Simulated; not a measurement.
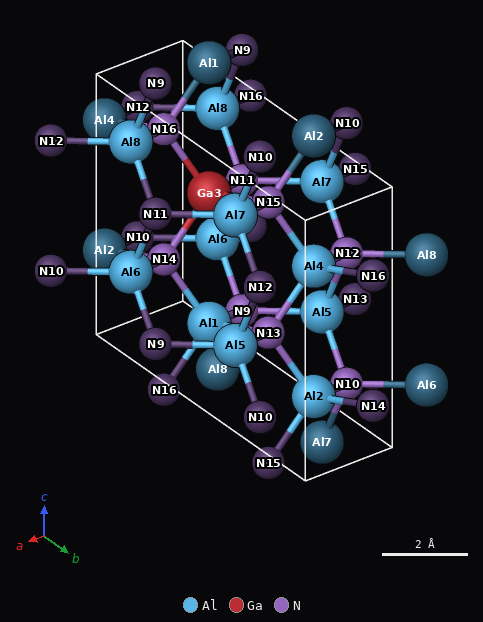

Figure 1. The structure as given in the input (ball-and-stick view of the cell of the calculation, seen slightly off an axis; neighbours outside the cell are drawn fainter; atoms are numbered from 1 in the order of the input). An atom can appear more than once, as a periodic image. Near neighbours in the periodic cell (some may lie outside the picture): Al has 4 N at 1.91 to 1.92 Å; Ga has 4 N at 1.91 to 1.92 Å; N has 4 Al at 1.91 to 1.92 Å; N has 3 Al at 1.91 to 1.92 Å and 1 Ga at 1.91 to 1.92 Å.

## Al7GaN8: geometry relaxation (part 1 of 2)

Al7GaN8 (P3m1, 16 atoms in the cell), computed with DFT PBE, scalar-relativistic, plane waves, PAW, no spin polarisation.

The structure derives from a Materials Project entry. It belongs to a series of runs on one base structure; here: 7 of 8 Ga sites taken by Al, cell and atoms relaxed. Figures and captions count atoms from 1; the log counts them from 0 in places.

## What the program printed
```
Engine: dft, aarch64-unknown-linux-gnu
Pseudopotentials: kind: paw
Pseudopotential: Al, paw, valence charge 3, recommended cutoff 420 eV (normal), Al.paw
Pseudopotential: Ga, paw, valence charge 13, recommended cutoff 420 eV (normal), Ga.paw
Pseudopotential: N, paw, valence charge 5, recommended cutoff 420 eV (normal), N.paw
Functional definition: PBE
  parameter kappa = 0.804
  parameter beta = 0.06672455060314922
  exchange = pbe_x(kappa = kappa, mu = beta*pi^2/3)
  correlation = pbe_c(beta = beta)
Crystal: 16 atoms, lattice volume = 172.492 Å³
Basis set: ecut = 420 eV, 3401 PW (Γ), exchange–correlation on 72×90×90 points (8 copies of the dense FFT grid, shifted against one another)
Bands: 53, of which v1, the nominal top of the filled ones, is band 37 counted from 1 (36 counted from 0)
Symmetry: 6 space group operations
Space group: P3m1 (ITA 156), of the structure as read, at distance tolerance 5.6e-5 Å
k-points: 34 of 216 (time reversal used)
Non-local potential: Al, projectors of the file, l = 0: 2, l = 1: 2, l = 2: 1
Non-local potential: Ga, projectors of the file, l = 0: 2, l = 1: 2, l = 2: 3, l = 3: 1
Non-local potential: N, projectors of the file, l = 0: 2, l = 1: 2, l = 2: 1
PAW form: soft (Blöchl's): semilocal exchange-correlation on the pseudo side does not see the compensation charge
PAW one-centre angular grid: Al, 110 points (default); XC on 64 Gauss nodes
PAW one-centre angular grid: Ga, 590 points (default); XC on 64 Gauss nodes
PAW one-centre angular grid: N, 110 points (default); XC on 64 Gauss nodes
Initial density: superposition of atomic densities (neutral atoms: chi_scale 0, normalization atom), corrected by the library's trained network
Initial wavefunctions: pseudopotential atomic-orbital guess
Functional: x = pbe(κ = 0.804, μ = 0.2195149727645171), c = pbe(β = 0.06672455060314922)
SCF iter   1: F=—  HF=-10637.550701 eV  |F-HF|=—  |Δ(HF+E_count)|=         —  Δρ=1.08e-3  dr2=2.93e-3  ethr=1.77e-3  ⟨swp⟩=6.5  Hψ=7893  notcnv=0  defer=97
preconditioner: auto → Resta (q_TF=auto, 2.369 Å⁻¹)  ε∞=4.1  [insulator: Δε(μ)=3.690 eV  Ē_g=13.910 eV  σ=0.020 eV  W_gap=1.00  n_scr=44 (ndim 8)  ℏωp=24.3 eV  f_vac=0.000  D(μ)=0.00/eV (n_scr^D=0)  ε∞_Penn≈4.1]
SCF iter   2: F=—  HF=-10637.550366 eV  |F-HF|=—  |Δ(HF+E_count)|=   3.35e-4  Δρ=6.15e-4  dr2=7.45e-4  ethr=3.95e-6  ⟨swp⟩=2.1  Hψ=3417  notcnv=0  defer=274
SCF iter   3: F=—  HF=-10637.550544 eV  |F-HF|=—  |Δ(HF+E_count)|=   1.78e-4  Δρ=2.09e-4  dr2=1.39e-4  ethr=1.01e-6  ⟨swp⟩=2.3  Hψ=2670  notcnv=0  defer=274
SCF iter   4: F=—  HF=-10637.550519 eV  |F-HF|=—  |Δ(HF+E_count)|=   2.50e-5  Δρ=6.34e-5  dr2=7.59e-6  ethr=1.88e-7  ⟨swp⟩=2.1  Hψ=2706  notcnv=0  defer=274
SCF iter   5: F=—  HF=-10637.549570 eV  |F-HF|=—  |Δ(HF+E_count)|=   9.48e-4  Δρ=2.93e-5  dr2=1.07e-6  ethr=1.03e-8  ⟨swp⟩=2.0  Hψ=2756  notcnv=0  defer=274
SCF iter   6: F=—  HF=-10637.549570 eV  |F-HF|=—  |Δ(HF+E_count)|=   1.49e-8  Δρ=1.14e-5  dr2=2.04e-7  ethr=1.45e-9  ⟨swp⟩=2.0  Hψ=2748  notcnv=0  defer=274
SCF iter   7: F=-10637.549570 eV  HF=-10637.549570 eV  |F-HF|=7.25e-9  |Δ(HF+E_count)|=   2.69e-8  Δρ=3.72e-6  dr2=1.57e-8  ethr=1.35e-10  ⟨swp⟩=16.7  Hψ=12529  notcnv=0
SCF 1 converged in 7 iterations: F = -10637.549570 eV  dr2 = 1.57e-8
  greatest PAW one-centre occupation: 0.996 electrons in one spin orbital (limit 2), on the Ga atom at site 2 (counted from 0), in its partial waves of l = 2
relax step   1: F+E_penalty+E_count = -10637.54957044 eV  Δ(F+E_penalty+E_count) = +0.000e0 eV  max|allowed force component| = 1.088e0 eV/Å  Δτ_max = 0.0000 Å  P = +0.216 GPa  Ω = 172.492 Å³  (7 SCF iters, dr2 threshold 1.00e-7 eV, accepted)
Crystal: 16 atoms, lattice volume = 172.601 Å³
Initial density: handed on by an earlier stage of this run
Initial wavefunctions: those handed on with the density
iter 1 solved again at ethr=2.24e-5 eV; its pass at ethr=3.10e-3 eV (dr2=1.66e-2 eV) is discarded
SCF iter   1: F=—  HF=-10637.638339 eV  |F-HF|=—  |Δ(HF+E_count)|=         —  Δρ=2.85e-3  dr2=1.74e-2  ethr=2.24e-5  ⟨swp⟩=5.0  Hψ=6867  notcnv=0
preconditioner: auto → Resta (q_TF=auto, 2.369 Å⁻¹)  ε∞=4.1  [insulator: Δε(μ)=3.698 eV  Ē_g=13.886 eV  σ=0.020 eV  W_gap=1.00  n_scr=44 (ndim 8)  ℏωp=24.3 eV  f_vac=0.000  D(μ)=0.00/eV (n_scr^D=0)  ε∞_Penn≈4.1]
SCF iter   2: F=—  HF=-10637.633513 eV  |F-HF|=—  |Δ(HF+E_count)|=   4.83e-3  Δρ=1.28e-3  dr2=3.38e-3  ethr=2.24e-5  ⟨swp⟩=3.0  Hψ=3124  notcnv=0
SCF iter   3: F=—  HF=-10637.632525 eV  |F-HF|=—  |Δ(HF+E_count)|=   9.87e-4  Δρ=3.97e-4  dr2=2.29e-4  ethr=4.57e-6  ⟨swp⟩=2.1  Hψ=3040  notcnv=0
SCF iter   4: F=—  HF=-10637.631543 eV  |F-HF|=—  |Δ(HF+E_count)|=   9.83e-4  Δρ=1.22e-4  dr2=2.59e-5  ethr=3.10e-7  ⟨swp⟩=2.0  Hψ=3035  notcnv=0
SCF iter   5: F=—  HF=-10637.631543 eV  |F-HF|=—  |Δ(HF+E_count)|=   8.87e-8  Δρ=5.57e-5  dr2=5.58e-6  ethr=3.50e-8  ⟨swp⟩=2.0  Hψ=3019  notcnv=0
SCF iter   6: F=-10637.631541 eV  HF=-10637.631541 eV  |F-HF|=2.81e-8  |Δ(HF+E_count)|=   2.14e-6  Δρ=1.34e-5  dr2=3.06e-7  ethr=2.16e-9  ⟨swp⟩=13.3  Hψ=16035  notcnv=0
SCF 2 converged in 6 iterations: F = -10637.631541 eV  dr2 = 3.06e-7
  greatest PAW one-centre occupation: 0.995 electrons in one spin orbital (limit 2), on the Ga atom at site 2 (counted from 0), in its partial waves of l = 2
relax step   2: F+E_penalty+E_count = -10637.63154054 eV  Δ(F+E_penalty+E_count) = -8.197e-2 eV  max|allowed force component| = 4.920e-1 eV/Å  Δτ_max = 0.0338 Å  P = -0.045 GPa  Ω = 172.601 Å³  energy of the carried Pulay correction = -3.360e-4 eV  (6 SCF iters, dr2 threshold 1.60e-6 eV, accepted)
Crystal: 16 atoms, lattice volume = 172.504 Å³
iter 1 solved again at ethr=1.48e-5 eV; its pass at ethr=3.10e-3 eV (dr2=1.10e-2 eV) is discarded
SCF iter   1: F=—  HF=-10637.659350 eV  |F-HF|=—  |Δ(HF+E_count)|=         —  Δρ=2.12e-3  dr2=1.17e-2  ethr=1.48e-5  ⟨swp⟩=4.8  Hψ=6505  notcnv=0
preconditioner: auto → Resta (q_TF=auto, 2.369 Å⁻¹)  ε∞=4.1  [insulator: Δε(μ)=3.697 eV  Ē_g=13.892 eV  σ=0.020 eV  W_gap=1.00  n_scr=44 (ndim 8)  ℏωp=24.3 eV  f_vac=0.000  D(μ)=0.00/eV (n_scr^D=0)  ε∞_Penn≈4.1]
SCF iter   2: F=—  HF=-10637.656115 eV  |F-HF|=—  |Δ(HF+E_count)|=   3.23e-3  Δρ=9.57e-4  dr2=2.19e-3  ethr=1.48e-5  ⟨swp⟩=2.8  Hψ=3008  notcnv=0
SCF iter   3: F=—  HF=-10637.655474 eV  |F-HF|=—  |Δ(HF+E_count)|=   6.41e-4  Δρ=3.14e-4  dr2=1.42e-4  ethr=2.96e-6  ⟨swp⟩=2.1  Hψ=2874  notcnv=0
SCF iter   4: F=—  HF=-10637.654514 eV  |F-HF|=—  |Δ(HF+E_count)|=   9.59e-4  Δρ=9.67e-5  dr2=1.05e-5  ethr=1.92e-7  ⟨swp⟩=2.0  Hψ=3041  notcnv=0
SCF iter   5: F=—  HF=-10637.654516 eV  |F-HF|=—  |Δ(HF+E_count)|=   1.71e-6  Δρ=3.51e-5  dr2=2.03e-6  ethr=2.16e-9  ⟨swp⟩=14.0  Hψ=16174  notcnv=0
SCF iter   6: F=-10637.654515 eV  HF=-10637.654515 eV  |F-HF|=3.07e-8  |Δ(HF+E_count)|=   5.55e-7  Δρ=7.75e-6  dr2=8.75e-8  ethr=2.16e-9  ⟨swp⟩=9.0  Hψ=12648  notcnv=0
SCF 3 converged in 6 iterations: F = -10637.654515 eV  dr2 = 8.75e-8
  Residual-converged pass: ⟨swp⟩=1.1  Hψ=1940  notcnv=0  max |occ|·‖R‖ = 7.0e-9 eV (tolerance 1.0e-8 eV)  dr2=8.75e-8  dr2_onsite=6.56e-9  max |Δocc| = 0.0e0
relax step   3: F+E_penalty+E_count = -10637.65451542 eV  Δ(F+E_penalty+E_count) = -2.297e-2 eV  max|allowed force component| = 7.092e-2 eV/Å  Δτ_max = 0.0209 Å  P = +0.035 GPa  Ω = 172.504 Å³  energy of the carried Pulay correction = -3.954e-5 eV  (6 SCF iters, dr2 threshold 1.60e-6 eV, accepted)
Crystal: 16 atoms, lattice volume = 172.533 Å³
iter 1 solved again at ethr=2.17e-7 eV; its pass at ethr=3.10e-3 eV (dr2=1.60e-4 eV) is discarded
SCF iter   1: F=—  HF=-10637.655655 eV  |F-HF|=—  |Δ(HF+E_count)|=         —  Δρ=2.81e-4  dr2=1.70e-4  ethr=2.17e-7  ⟨swp⟩=2.1  Hψ=5538  notcnv=0
preconditioner: auto → Resta (q_TF=auto, 2.369 Å⁻¹)  ε∞=4.1  [insulator: Δε(μ)=3.686 eV  Ē_g=13.899 eV  σ=0.020 eV  W_gap=1.00  n_scr=44 (ndim 8)  ℏωp=24.3 eV  f_vac=0.000  D(μ)=0.00/eV (n_scr^D=0)  ε∞_Penn≈4.1]
SCF iter   2: F=—  HF=-10637.654731 eV  |F-HF|=—  |Δ(HF+E_count)|=   9.24e-4  Δρ=1.30e-4  dr2=3.67e-5  ethr=2.17e-7  ⟨swp⟩=2.6  Hψ=2675  notcnv=0
SCF iter   3: F=—  HF=-10637.654721 eV  |F-HF|=—  |Δ(HF+E_count)|=   1.03e-5  Δρ=5.31e-5  dr2=4.49e-6  ethr=4.97e-8  ⟨swp⟩=2.2  Hψ=2687  notcnv=0
SCF iter   4: F=-10637.654720 eV  HF=-10637.654720 eV  |F-HF|=4.29e-8  |Δ(HF+E_count)|=   1.01e-6  Δρ=1.40e-5  dr2=2.42e-7  ethr=4.25e-10  ⟨swp⟩=10.9  Hψ=13722  notcnv=0
SCF 4 converged in 4 iterations: F = -10637.654720 eV  dr2 = 2.42e-7
relax step   4: F+E_penalty+E_count = -10637.65471993 eV  Δ(F+E_penalty+E_count) = -2.045e-4 eV  max|allowed force component| = 1.488e-2 eV/Å  Δτ_max = 0.0040 Å  P = +0.001 GPa  Ω = 172.533 Å³  energy of the carried Pulay correction = -1.283e-4 eV  (4 SCF iters, dr2 threshold 3.14e-7 eV, accepted)
Initial wavefunctions: pseudopotential atomic-orbital guess (no wavefunctions were taken with the density)
iter 1 solved again at ethr=4.32e-8 eV; its pass at ethr=3.10e-3 eV (dr2=3.20e-5 eV) is discarded
SCF iter   1: F=—  HF=-10637.655647 eV  |F-HF|=—  |Δ(HF+E_count)|=         —  Δρ=3.84e-5  dr2=3.14e-7  ethr=4.32e-8  ⟨swp⟩=4.8  Hψ=13370  notcnv=0
preconditioner: auto → Resta (q_TF=auto, 2.369 Å⁻¹)  ε∞=4.1  [insulator: Δε(μ)=3.685 eV  Ē_g=13.900 eV  σ=0.020 eV  W_gap=1.00  n_scr=44 (ndim 8)  ℏωp=24.3 eV  f_vac=0.000  D(μ)=0.00/eV (n_scr^D=0)  ε∞_Penn≈4.1]
SCF iter   2: F=—  HF=-10637.654755 eV  |F-HF|=—  |Δ(HF+E_count)|=   8.91e-4  Δρ=2.00e-5  dr2=1.22e-7  ethr=4.24e-10  ⟨swp⟩=2.0  Hψ=3060  notcnv=0
SCF iter   3: F=—  HF=-10637.654760 eV  |F-HF|=—  |Δ(HF+E_count)|=   4.22e-6  Δρ=8.14e-6  dr2=2.78e-8  ethr=1.65e-10  ⟨swp⟩=2.0  Hψ=2847  notcnv=0
SCF iter   4: F=-10637.654760 eV  HF=-10637.654760 eV  |F-HF|=2.28e-9  |Δ(HF+E_count)|=   7.43e-7  Δρ=1.06e-6  dr2=1.37e-9  ethr=1.95e-12  ⟨swp⟩=6.3  Hψ=9876  notcnv=0
SCF 5 converged in 4 iterations: F = -10637.654760 eV  dr2 = 1.37e-9
relax step   5: F+E_penalty+E_count = -10637.65476032 eV  Δ(F+E_penalty+E_count) = -4.039e-5 eV  max|allowed force component| = 1.508e-2 eV/Å  Δτ_max = 0.0000 Å  P = +0.002 GPa  Ω = 172.533 Å³  stress off target by 1.32e-2 GPa  SCF on the basis re-selected at this cell (its energy is not comparable with the rows above)  (4 SCF iters)
basis re-selected at this cell: Δ(F+E_penalty+E_count) = -4.039e-5 eV, ΔP = +0.001 GPa vs the last step (what re-selecting the basis moved, of the pressure what is left beyond the Pulay correction that the steps carried, after the strain that the cell walked since its last selection, with what the two solves' SCF thresholds leave and, on support functions, any second-order correction that the steps lacked; it is no measure of the basis error at this ecutwfc). This SCF's stress stands 1.32e-2 GPa from its target on what of the cell is left free (relax.cell.stress_tol is 1.50e-1 GPa) and its largest allowed force component is 1.51e-2 eV/Å (relax.f_tol is 1.50e-2 eV/Å): not within both, so this SCF does not close the relaxation
iter 1 solved again at ethr=8.32e-9 eV; its pass at ethr=3.10e-3 eV (dr2=6.16e-6 eV) is discarded
SCF iter   1: F=—  HF=-10637.655656 eV  |F-HF|=—  |Δ(HF+E_count)|=         —  Δρ=9.06e-5  dr2=6.33e-6  ethr=8.32e-9  ⟨swp⟩=1.9  Hψ=5236  notcnv=0
preconditioner: auto → Resta (q_TF=auto, 2.369 Å⁻¹)  ε∞=4.1  [insulator: Δε(μ)=3.686 eV  Ē_g=13.900 eV  σ=0.020 eV  W_gap=1.00  n_scr=44 (ndim 8)  ℏωp=24.3 eV  f_vac=0.000  D(μ)=0.00/eV (n_scr^D=0)  ε∞_Penn≈4.1]
SCF iter   2: F=—  HF=-10637.654774 eV  |F-HF|=—  |Δ(HF+E_count)|=   8.82e-4  Δρ=4.10e-5  dr2=1.26e-6  ethr=8.32e-9  ⟨swp⟩=2.1  Hψ=3025  notcnv=0
SCF iter   3: F=—  HF=-10637.654774 eV  |F-HF|=—  |Δ(HF+E_count)|=   2.40e-7  Δρ=6.44e-6  dr2=6.31e-8  ethr=1.71e-9  ⟨swp⟩=2.0  Hψ=2980  notcnv=0
SCF iter   4: F=-10637.654774 eV  HF=-10637.654774 eV  |F-HF|=3.10e-9  |Δ(HF+E_count)|=   5.82e-9  Δρ=2.06e-6  dr2=6.35e-9  ethr=1.92e-11  ⟨swp⟩=9.8  Hψ=9823  notcnv=0
SCF 6 converged in 4 iterations: F = -10637.654774 eV  dr2 = 6.35e-9
relax step   6: F+E_penalty+E_count = -10637.65477377 eV  Δ(F+E_penalty+E_count) = -1.346e-5 eV  max|allowed force component| = 4.532e-3 eV/Å  Δτ_max = 0.0007 Å  P = +0.002 GPa  Ω = 172.533 Å³  (4 SCF iters, dr2 threshold 1.42e-8 eV, accepted)
iter 1 solved again at ethr=4.21e-8 eV; its pass at ethr=3.10e-3 eV (dr2=3.12e-5 eV) is discarded
SCF iter   1: F=—  HF=-10637.655685 eV  |F-HF|=—  |Δ(HF+E_count)|=         —  Δρ=8.09e-6  dr2=6.37e-8  ethr=4.21e-8  ⟨swp⟩=4.8  Hψ=13369  notcnv=0
SCF iter   2: F=—  HF=-10637.654774 eV  |F-HF|=—  |Δ(HF+E_count)|=   9.11e-4  Δρ=4.46e-6  dr2=2.54e-8  ethr=8.61e-11  ⟨swp⟩=3.0  Hψ=3747  notcnv=0
SCF iter   3: F=—  HF=-10637.654774 eV  |F-HF|=—  |Δ(HF+E_count)|=   2.56e-9  Δρ=2.50e-6  dr2=7.18e-9  ethr=3.44e-11  ⟨swp⟩=2.0  Hψ=2612  notcnv=0
SCF iter   4: F=-10637.654774 eV  HF=-10637.654774 eV  |F-HF|=1.75e-10  |Δ(HF+E_count)|=   1.02e-9  Δρ=8.15e-7  dr2=8.60e-10  ethr=1.95e-12  ⟨swp⟩=5.9  Hψ=9256  notcnv=0
SCF 7 converged in 4 iterations: F = -10637.654774 eV  dr2 = 8.60e-10
relax step   7: F+E_penalty+E_count = -10637.65477377 eV  Δ(F+E_penalty+E_count) = -1.677e-9 eV  max|allowed force component| = 4.680e-3 eV/Å  Δτ_max = 0.0000 Å  P = +0.002 GPa  Ω = 172.533 Å³  stress off target by 1.23e-2 GPa  SCF on the basis re-selected at this cell (its energy is not comparable with the rows above)  (4 SCF iters)
```

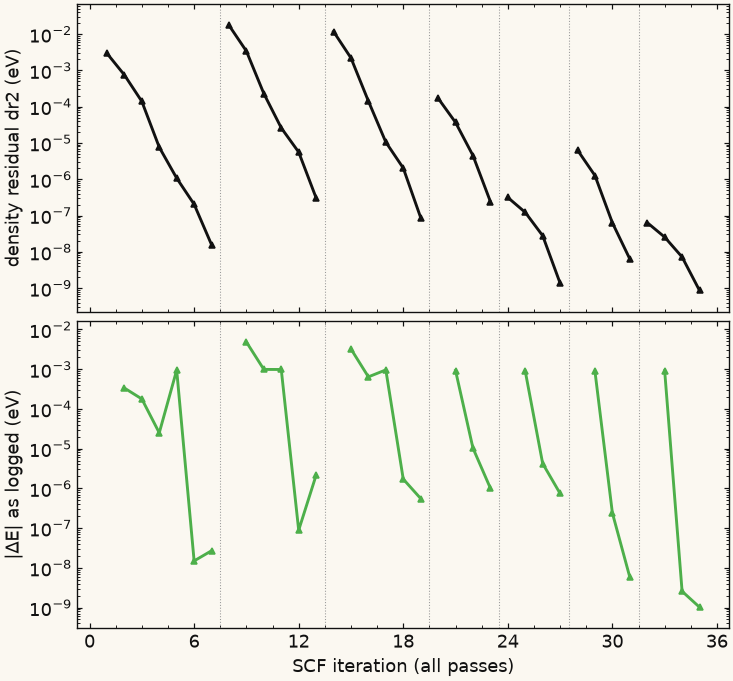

Figure 2. Convergence of the self-consistent field: density residual dr2 and size of the energy change against the SCF iteration. The dotted lines part the SCF passes of the relaxation: geometry steps, rejected trials and re-solves on a re-selected basis. The 7 passes take 4 to 7 iterations each, 35 in all.

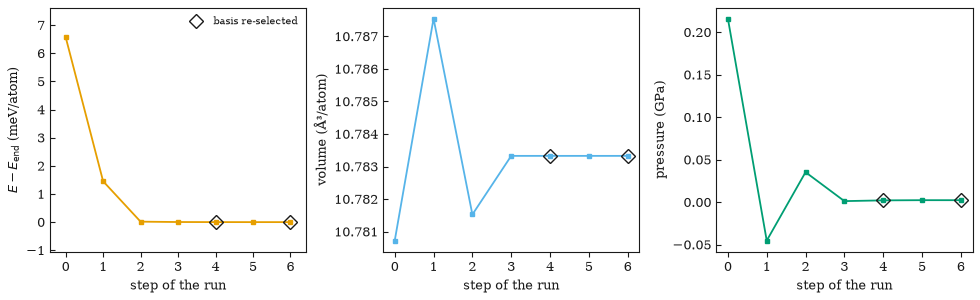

Figure 3. Progress of the relaxation, step by step (the first geometry is step 0 here and step 1 in the log).

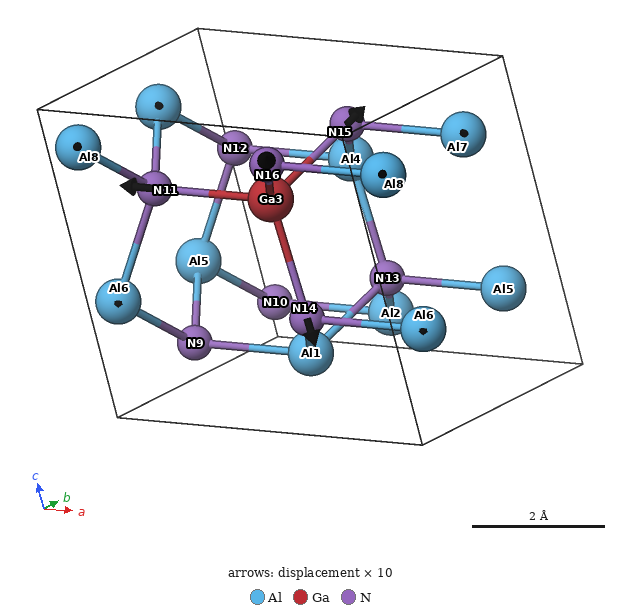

Figure 4. The starting structure with the displacements as black arrows, magnified 10 times (ball-and-stick view of the cell of the calculation, seen slightly off an axis). N11 moves most relative to the cell: 0.059 Å. By element the largest moves are N 0.059 Å, Al 0.010 Å, Ga 0.006 Å. The drawn cell changes at constant volume: a 5.046 → 5.051 Å (+0.1 %), b = c 6.282 → 6.280 Å (0.0 %). Among the contacts that change: Ga3–N11 1.922 → 1.977 Å, Ga3–N14 1.911 → 1.958 Å, Al1–N14 1.911 → 1.896 Å, Al6–N14 1.922 → 1.910 Å. Among the angles that change: N14–Al2–N15 110.6° → 107.8°. The space group stays P3m1 (No. 156). Over 4 geometry steps the energy falls by 6.6 meV per atom. The largest force component goes from 1.1 to 0.0047 eV/Å. The pressure goes from 0.22 to 0.00 GPa. The energy change given includes the shifts at the re-selections in mid-walk, which come without any move. A last SCF at the same geometry on a re-selected plane-wave basis shifts the energy by next to nothing (0.0 meV per atom). (Atoms are counted from 1 in the order of the input.)

```
basis re-selected at this cell: Δ(F+E_penalty+E_count) = -1.677e-9 eV, ΔP = -0.000 GPa vs the last step (what re-selecting the basis moved, of the pressure what is left beyond the Pulay correction that the steps carried, after the strain that the cell walked since its last selection, with what the two solves' SCF thresholds leave and, on support functions, any second-order correction that the steps lacked; it is no measure of the basis error at this ecutwfc). This SCF's stress stands 1.23e-2 GPa from its target on what of the cell is left free (relax.cell.stress_tol is 1.50e-1 GPa) and its largest allowed force component is 4.68e-3 eV/Å (relax.f_tol is 1.50e-2 eV/Å): within both
SCF converged after 4 iterations
Free energy (F): -10637.654774 eV
Harris-Foulkes:  -10637.654774 eV  (|F-HF|=1.75e-10)
Internal energy: -10637.654774 eV  (E = F + TS)
E sigma→0 (E₀):  -10637.654774 eV
Fermi energy:    9.069369 eV
--- Per-component energies (eV) ---
  E_band       = 71.526941
  E_kinetic    = 1356.516969
  E_local      = -4167.294670  (includes V_loc(G=0)·N_el)
  E_nonlocal   = 861.204467
  E_hartree    = 1754.100482
  E_xc         = -839.722100
  E_vxc        = -887.391903  (∫ρ·V_xc dr)
  E_paw        = -6285.756669  (= ΣΔE_a)
  E_vpaw       = -599.710323  (= ΣTr[D̂ρ^β])
  E_aug_tail   = 0.000714  (compensation charges beyond the density's cutoff)
  E_ewald      = -3316.703967
  E_smearing   = -0.000000  (= −TS)
  E_closure    = -0.000000  (closes the sum)
  Σ components = -10637.654774   (vs F -10637.654774, Δ=0.00e0)
```

The PBE cell relaxation behind this (16 atoms in its input) took 2.5 min on 2 threads of Arm Neoverse V1, with a peak memory of 0.52 GiB. Launch command: `dft run input.yaml --threads 2 --pin off --max-ram 5120MiB --backend cpu --events-out ev --progress --plain --runs-dir out`. The host was shared, so the time is rough. The program was a development build.
